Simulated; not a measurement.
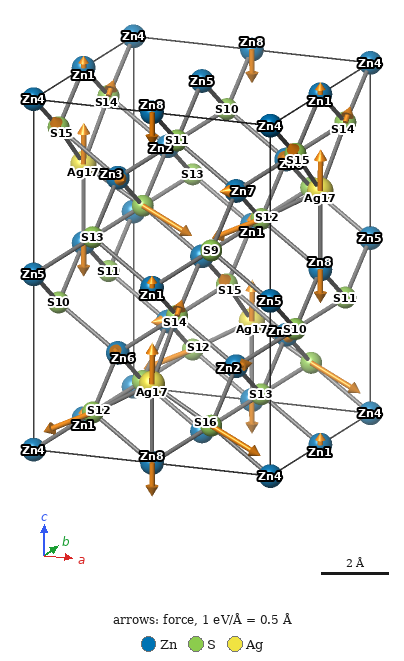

Starting geometry of a defect cell of composition Zn8AgS8 (cell charge +1) with the computed forces as orange arrows. A ball-and-stick model of the conventional cell (2 times the calculation's cell), seen slightly off an axis. Lengths and directions refer to the drawn axes.

Case: Ag interstitial, charge +1, atoms relaxed.

Computed with DFT PBE, scalar-relativistic, plane waves, PAW. (plane-wave cutoff 420 eV; k-point mesh 2 × 2 × 2; occupations gaussian; smearing width 0.02 eV; no spin polarisation; atoms relaxed in a fixed cell; force threshold 0.02 eV/Å; at most 60 steps)

**What follows when this structure is relaxed?**

It isn't relaxed: the largest force vector, on S atoms, is 3.59 eV/Å. The atoms end up moving mostly along the starting forces (cosine between the two patterns 0.87). The energy falls by 1.025 eV per cell of the calculation in 10 geometry steps. Largest force component: 2.6 eV/Å at the start, 0.006 eV/Å at the end. The atom that moves furthest is Ag17 (0.19 Å along [0 −1 2]). Largest moves by element: Ag 0.19 Å, S 0.13 Å, Zn 0.11 Å. The cell doesn't change. Among the contacts that change: Zn8–Ag17 2.455 → 2.745 Å, S12–Ag17 2.213 → 2.437 Å, Zn8–S12 2.357 → 2.469 Å, Zn3–S15 2.357 → 2.459 Å. Among the angles between lasting bonds that change: S12–Ag17–S16 120.7° → 113.0°, S14–Ag17–S15 99.6° → 106.0°, S11–Zn3–S13 109.5° → 114.9°.

Limits of the set-up: the periodic images lie only 7.7 Å apart, so the values are limited by the cell's size; the cell is charged, on a uniform background, and energies carry no finite-size correction.

Run time: a run of the PBE relaxation behind this (17 atoms in its input) took 43 s of wall time on 4 threads of AMD EPYC 7B13 (Zen 3), with a peak memory of 1.2 GiB. Command: `dft run input.yaml --threads 4 --pin off --max-ram 8192MiB --backend cpu --events-out ev --progress --plain --runs-dir out`. The host was shared, and the program was a development build.
